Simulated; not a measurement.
TiPd: several calculations on one system

Part 1: Relaxation

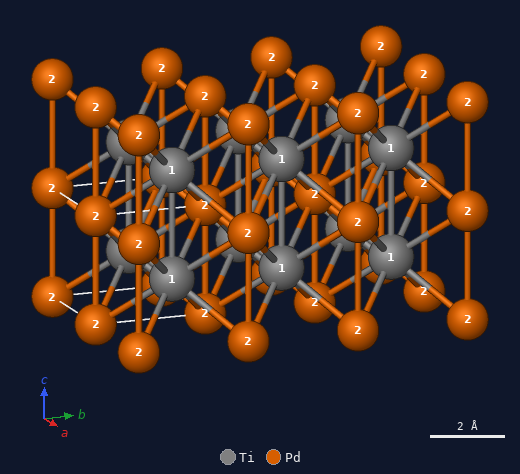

Starting structure of solid TiPd (set up in P4/mmm). The picture is a ball-and-stick view of the cell of the calculation, repeated 2 × 3 × 2 with one cell outlined, seen slightly off an axis.

Case: biaxial strain in the a-b plane of +3.0 %; c and atoms relaxed.

These are results of DFT PBEsol, scalar-relativistic, plane waves, PAW, not measurements.

The input:
```yaml
crystal:
  lattice:
    - [3.2258535108, 0.0, 0.0]
    - [0.0, 3.2258535108, 0.0]
    - [0.0, 0.0, 3.0755224734]
  atoms:
    - { symbol: Ti, position: [0.5, 0.5, 0.5] }
    - { symbol: Pd, position: [0.0, 0.0, 0.0] }
basis:
  ecutwfc: 420
kpoints:
  mp_grid: { grid: [16, 16, 16] }
hamiltonian:
  xc: pbesol
scf:
  occupations: { method: gaussian, width: 0.1 }
output:
  forces: true
  stress: true
  eigenvalues: true
relax:
  adjacent_minimum: "off"
  f_tol: 0.008
  max_steps: 40
  cell: { stress_tol: 0.015, fix: [a, b, gamma] }
```

Launched with:
```bash
dft run input.yaml --threads 1 --pin off --max-ram 2560MiB --backend cpu --events-out ev --progress --plain --runs-dir out
```

> Predict the outcome.

After 5 accepted moves (7 points after the start) the energy has fallen by 23.4 meV per atom. All forces vanish by symmetry, so only the cell relaxes. Pressure: −6.45 GPa at the start and 2.78 GPa at the end. At 2 points the geometry stayed and the basis and grid were re-selected for the new cell (energy shift of 0.2 meV per atom at most each time). No atom moves by more than 0.005 Å relative to the cell. The drawn cell changes as follows: a = b unchanged at 3.226 Å, c 3.076 → 2.896 Å (−5.8 %); the volume changes by −5.8 %. Near-neighbour distances that change, for instance: Ti1–Ti1 3.076 → 2.896 Å, Pd2–Pd2 3.076 → 2.896 Å, Ti1–Pd2 2.751 → 2.702 Å. The space group stays P4/mmm (No. 123).

The end point in the same view:

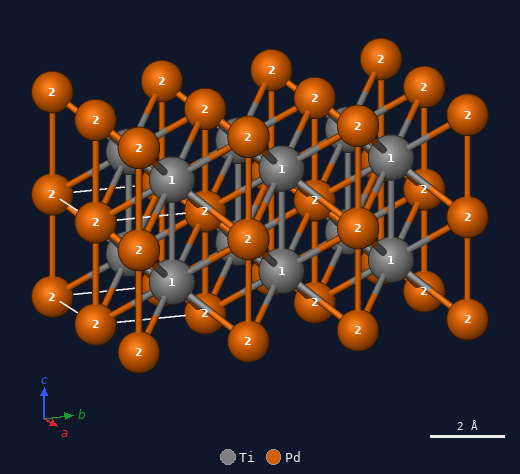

Part 2: Relaxation

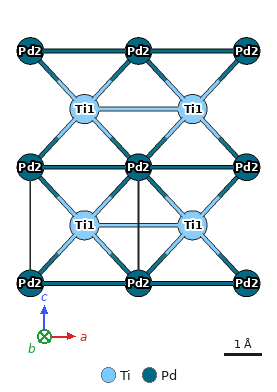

Crystalline TiPd (set up in P4/mmm), before the relaxation. Style: ball-and-stick. Shown: the cell of the calculation, repeated 2 × 1 × 2 with one cell outlined, along the b axis.

Case: biaxial strain in the a-b plane of -4.5 %; c and atoms relaxed.

The calculation used DFT PBEsol, scalar-relativistic, plane waves, PAW.

The input:
```yaml
crystal:
  lattice:
    - [2.9909612648, 0.0, 0.0]
    - [0.0, 2.9909612648, 0.0]
    - [0.0, 0.0, 3.2164578209]
  atoms:
    - { symbol: Ti, position: [0.5, 0.5, 0.5] }
    - { symbol: Pd, position: [0.0, 0.0, 0.0] }
basis:
  ecutwfc: 420
kpoints:
  mp_grid: { grid: [16, 16, 16] }
hamiltonian:
  xc: pbesol
scf:
  occupations: { method: gaussian, width: 0.1 }
output:
  forces: true
  stress: true
  eigenvalues: true
  write_density: true
  write_potential: true
  elf: true
  volumetric_format: npy
relax:
  adjacent_minimum: "off"
  f_tol: 0.008
  max_steps: 40
  cell: { stress_tol: 0.015, fix: [a, b, gamma] }
```

Launched with:
```bash
dft run input.yaml --threads 1 --pin off --max-ram 2560MiB --backend cpu --events-out ev --progress --plain --runs-dir out
```

**Where does the relaxation end?**

The atoms keep their places relative to the cell (all moves are under 0.005 Å). Cell: a = b unchanged at 2.991 Å, c 3.216 → 3.472 Å (+7.9 %). Volume +7.9 %. Among the contacts that change: Ti1–Pd2 2.657 → 2.736 Å. The space group stays P4/mmm (No. 123). The energy falls by 51.6 meV per atom in 5 accepted moves (7 points after the start). All forces vanish by symmetry, so only the cell relaxes. The pressure goes from 12.49 to −3.20 GPa. At 2 points the geometry stayed and the basis and grid were re-selected for the new cell (energy shift of 0.7 meV per atom at most each time).

The end point in the same view:

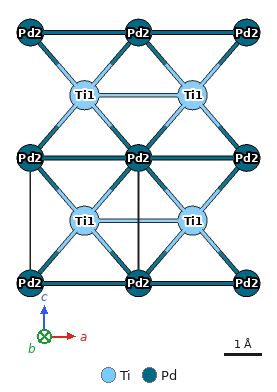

Part 3: A change

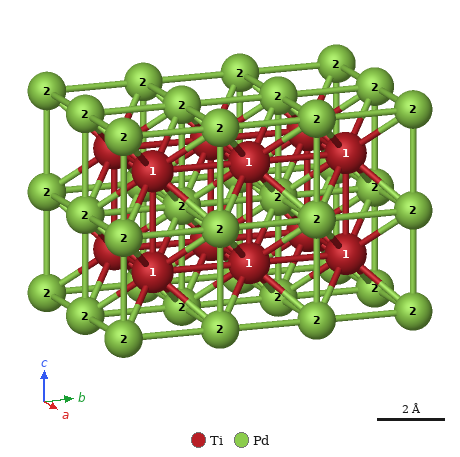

The starting point is a crystal of TiPd (set up in Pm-3m). Style: ball-and-stick. Shown: the cell of the calculation, repeated 2 × 3 × 2 with one cell outlined, slightly off an axis.

Computed with an electronic-structure code, DFT PBEsol, scalar-relativistic, plane waves, PAW. Settings: plane-wave cutoff 420 eV; k-point mesh 16 × 16 × 16; occupations gaussian; smearing width 0.1 eV; no spin polarisation.

The variant: Biaxial strain in the a–b plane, −4.5 %, is applied. The c axis and the atoms are relaxed.

> What is the effect?

Energy change: −23.5 meV per atom. Pressure: 0.1 GPa before, −3.2 GPa after. The principal stresses (compression positive) are 0.0 GPa along c and −4.8 GPa across it. Cell: a = b 3.132 → 2.991 Å (−4.5 %), c 3.132 → 3.472 Å (+10.9 %). Volume +1.1 %. The atoms keep their places relative to the cell (all moves are under 0.005 Å). Among the bonded contacts that change: Ti–Ti 3.132 → 2.991 to 3.472 Å, Pd–Pd 3.132 → 2.991 to 3.472 Å, Pd–Ti 2.712 → 2.736 Å. The space group (tolerance 0.01 Å) goes from Pm-3m (No. 221) to P4/mmm (No. 123).

Drawn alike, the variant:

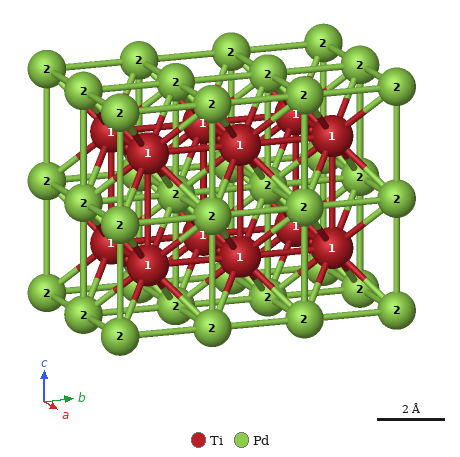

Part 4: Series

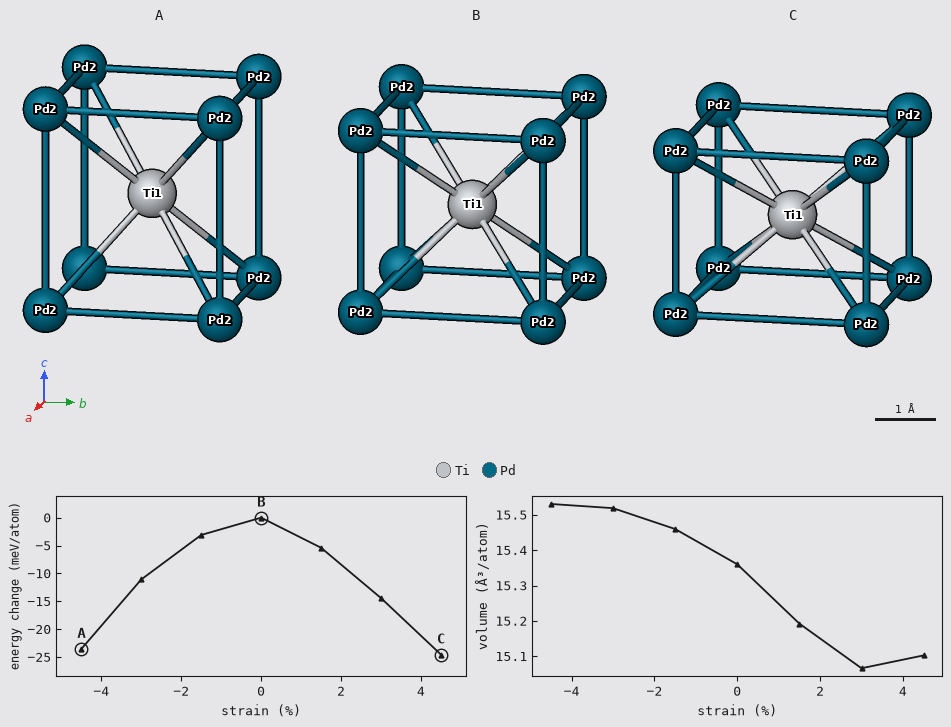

Members of a series of calculations on a crystal of TiPd (set up in Pm-3m), marked on the first curve. The picture is a ball-and-stick view of the cell of the calculation, seen slightly off an axis.

These are results of DFT PBEsol, scalar-relativistic, plane waves, PAW, not measurements. (plane-wave cutoff 420 eV; k-point mesh 16 × 16 × 16; occupations gaussian; smearing width 0.1 eV; no spin polarisation)

Describe the series.

Biaxial strain in the a–b plane, c and atoms relaxed. A (strain −4.5 %): energy change −23.5 meV/atom, volume 15.53 Å³ per atom. B (strain 0.0 %): energy change 0.0 meV/atom, volume 15.36 Å³ per atom. C (strain 4.5 %): energy change −24.6 meV/atom, volume 15.10 Å³ per atom. The rest compares A with C. Cell: a = b 2.991 → 3.273 Å (+9.4 %), c 3.472 → 2.820 Å (−18.8 %). Volume −2.8 %. Near-neighbour distances before and after: Ti–Ti 3.472 → 2.820 Å, Pd–Pd 3.472 → 2.820 Å, Ti–Ti 2.991 → 3.273 Å.

Wall-clock times with 2 atoms in the input, where recorded: PBEsol single point, 1.5 s; PBEsol cell relaxation (6 runs), 15 to 32 s each. They ran on one thread of AMD EPYC 9R45 (Zen 5). The times give a sense of scale, and aren't a controlled comparison. The hosts were shared, so the times are rough. The program was a development build.
